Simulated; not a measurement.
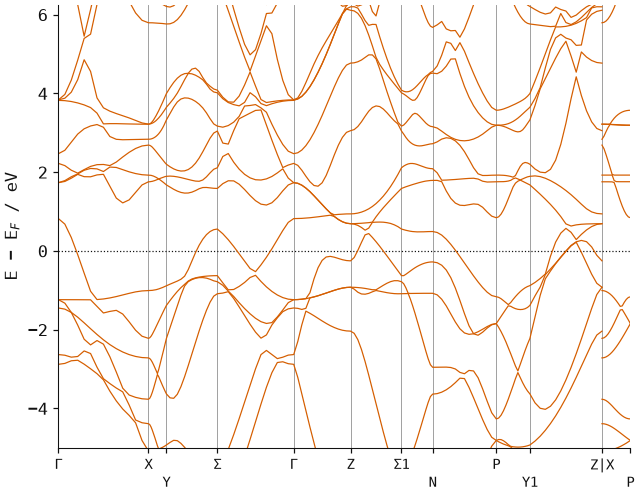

Band structure. Energies are counted from the Fermi level.

> Which system does the plot belong to?
A. fcc Al, space group Fm-3m, 1 atom in the primitive cell (cubic a = 4.050 Å); revPBE
B. Zn2SeS, space group P-4m2 (No. 115), 4 atoms in the cell (a = 3.909 Å, c = 5.522 Å (tetragonal axes)); PBEsol
C. TiAl3, space group I4/mmm (No. 139), 4 atoms in the primitive cell (a = 3.822 Å, c = 8.561 Å (tetragonal axes)); PBEsol

C. A metal: 3 bands cross the Fermi level along this path. Bands cross the Fermi level on Γ–X, Y–Σ, Σ–Γ, Z–Σ1, N–P and Y1–Z, and not on X–Y, Γ–Z, Σ1–N, P–Y1 and X–P. At X the nearest levels lie 1.01 eV below and 1.75 eV above the Fermi level. A body-centred tetragonal lattice: the path Γ–X–Y–Σ–Γ–Z–Σ1–N–P–Y1–Z|X–P runs through the special points of its Brillouin zone.

PBEsol, built-in PAW, no spin polarisation, no spin-orbit coupling, 6×6×6 k mesh, 420 eV cutoff, Fermi-Dirac smearing of 0.05 eV.

The k mesh is coarse (spacing up to 0.39 Å⁻¹), so the values aren't converged. The PAW data sets were made with another functional. The cell comes from a database of computed structures, and whether it is the stable form of this composition wasn't checked. In reduced coordinates of the cell that was run, X is (0, 0, 0.5), Y is (−0.1, 0.1, 0.5), Σ is (−0.3, 0.3, 0.3), Z is (0.5, 0.5, −0.5), Σ1 is (0.3, 0.7, −0.3), N is (0, 0.5, 0), P is (0.25, 0.25, 0.25) and Y1 is (0.5, 0.5, −0.1).

Wall time of the runs: revPBE band structure, 0.66 s on 2 threads; PBEsol band structure (2 runs, 4 atoms), 4.1 to 22 s each on 1 to 2 threads. They ran on Arm Neoverse V1 or Intel Xeon at 2.3 GHz. Launch command of the longest: `dft run input.yaml --threads 1 --pin off --max-ram 3584MiB --backend cpu --events-out ev --progress --plain --runs-dir out`. This isn't a like-for-like benchmark. The hosts were shared with other jobs. The program was a development build.
